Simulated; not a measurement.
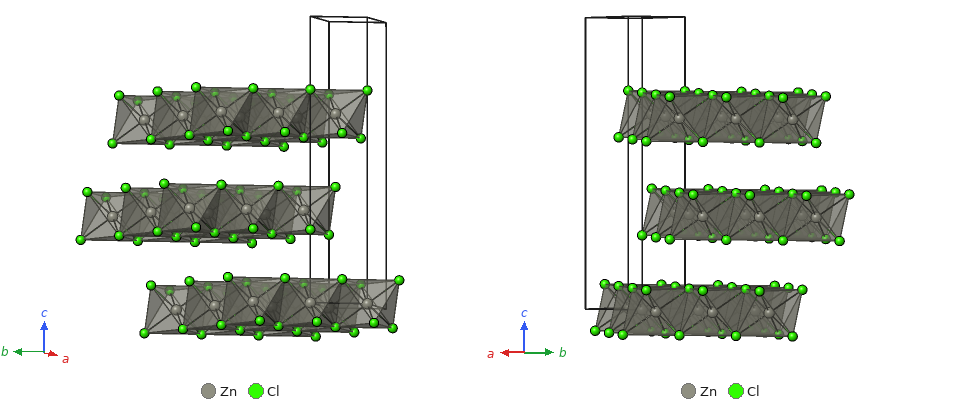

Polyhedra are drawn about Zn (bonds: Cl–Zn below 2.8 Å); other atoms are plain spheres. Two views of the same piece.

The compound is ZnCl₂ (space group R-3m, No. 166), taken as coordinates from a relaxation with DFT PBE+D3(BJ), scalar-relativistic, plane waves, PAW.

Sharing among the drawn polyhedra:

| site | polyhedron | corner-sharing neighbours | edge-sharing | face-sharing | bond (Å) |
| --- | --- | --- | --- | --- | --- |
| Zn | ZnCl6 octahedron | 0 | 6 | 0 | 2.47 |

They form layers of edge-sharing octahedra parallel to (001).

The PBE+D3(BJ) cell relaxation behind this (3 atoms in its input) took 28 s of wall time on one thread of Arm Neoverse V1. The host was shared with other jobs. The program was a development build.
